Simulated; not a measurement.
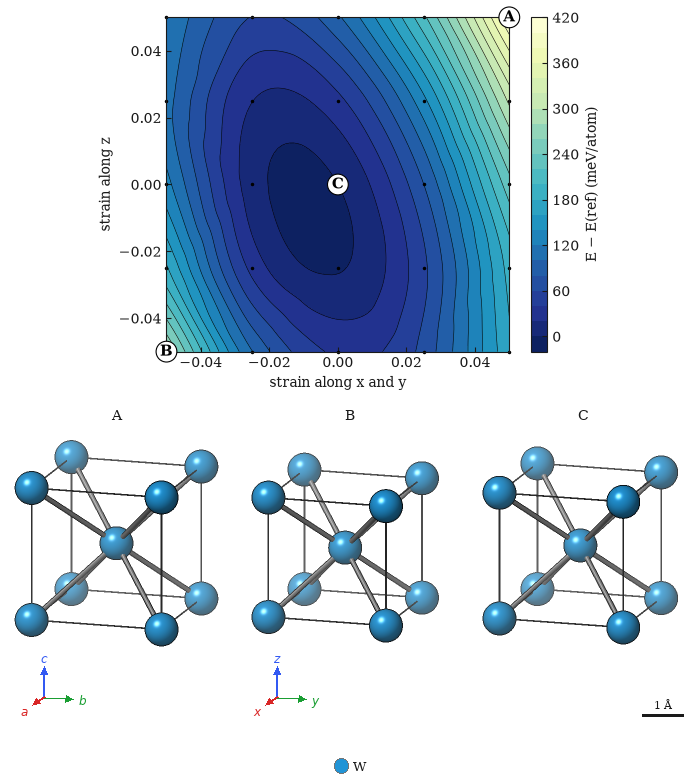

Crystalline W (Im-3m): the cell is strained equally along x and y and separately along z, with the atoms kept at their fractional coordinates. x, y and z are the Cartesian axes of the input. The map is interpolated between the computed points (dots). The lettered frames are marked on it. The picture is a ball-and-stick view of the conventional cell (2 times the calculation's cell), seen slightly off an axis. Lengths and directions refer to the drawn axes.

Theory: DFT r2SCAN, scalar-relativistic, plane waves, PAW. Set-up: plane-wave cutoff 500 eV; k-point mesh 20 × 20 × 20; occupations gaussian; smearing width 0.15 eV; no spin polarisation. Energies (free energies at the smearing named) are counted from the cell as listed in its source, which wasn't relaxed.

Q: Where is the lowest point of the map, and what else does it tell?

A: In pairs of (strain along x and y; strain along z): the lowest computed point lies at (0.000, −0.025) (−1 meV/atom), the highest at (0.050, 0.050) (400 meV/atom). The valley is tilted: raising the in-plane strain is made harder by raising the strain along z. Over the ranges scanned the energy rises more along the first axis, the in-plane strain. The pressure runs from −38.2 GPa at (0.050, 0.050) to 53.9 GPa at (−0.050, −0.050). The frames lie at A (0.050, 0.050): 400 meV/atom, B (−0.050, −0.050): 282 meV/atom, C (0.000, 0.000): 0 meV/atom.

Cost: 24 of the runs behind this (r2SCAN single point) took 5 to 22 s of wall time each (median 14 s), on one thread of Arm Neoverse V1. Launch command: `dft run input.yaml --threads 1 --pin off --max-ram 2560MiB --backend cpu --events-out ev --progress --plain --runs-dir out`. The hosts were shared, and the program was a development build.
